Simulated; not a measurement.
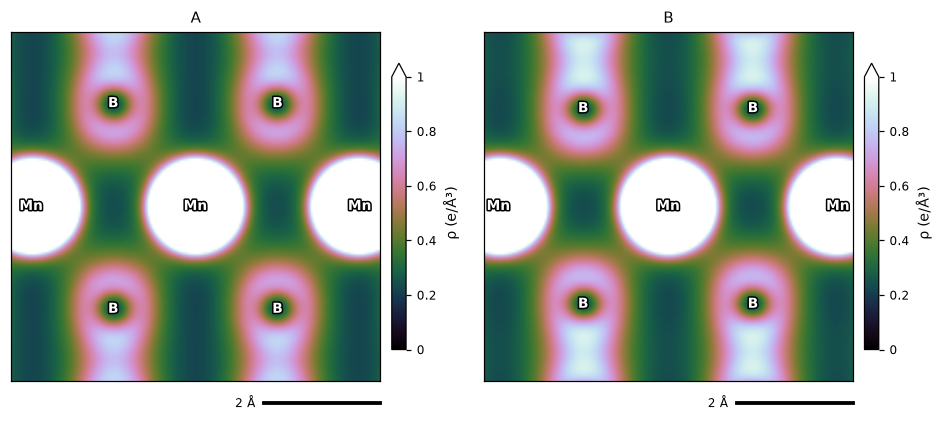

MnB₂. The valence electron density of two cells that differ in size and shape, on the (110) plane of each (indices in the axes of the calculation cell), at one length scale and on one colour scale; one has 7.1 and the other 7.6 Å³ an atom.

These are results of DFT PBEsol, scalar-relativistic, plane waves, PAW, not measurements.

The density is the valence pseudo-density of a PAW calculation; it isn't the true density close to the nuclei.

The larger cell:

```cif
data_structure
_symmetry_space_group_name_H-M 'P 1'
_symmetry_Int_Tables_number 1
_cell_length_a 3.0591
_cell_length_b 3.0591
_cell_length_c 2.8213
_cell_angle_alpha 90.000
_cell_angle_beta 90.000
_cell_angle_gamma 120.000
_cell_volume 22.86
loop_
_atom_site_label
_atom_site_type_symbol
_atom_site_fract_x
_atom_site_fract_y
_atom_site_fract_z
_atom_site_occupancy
Mn1 Mn 0.00000 0.00000 0.00000 1
B1 B 0.33333 0.66667 0.50000 1
B2 B 0.66667 0.33333 0.50000 1
```

The smaller cell: a = 2.911 Å, b = 2.911 Å, c = 2.915 Å, α = 90.00°, β = 90.00°, γ = 120.00°.

Q: Which is the denser cell? Describe the effect of the change.

A: Panel B is the smaller cell, by 6 % in volume. From the larger cell to the smaller, Mn–B goes from 2.26 to 2.22 Å, and the density at its midpoint from 0.42 to 0.45 e/Å³; the pressure goes from −13 to 11 GPa.

Timing: of two timed runs behind this (PBEsol cell relaxation; inputs of 3 atoms), the shorter needed 34 s of wall time and the longer 40 s, on one thread (processor not recorded). Launch command: `dft run input.yaml --threads 1 --pin off --max-ram 1331MiB --backend cpu --events-out ev --progress --plain --runs-dir out`. The program was a development build.
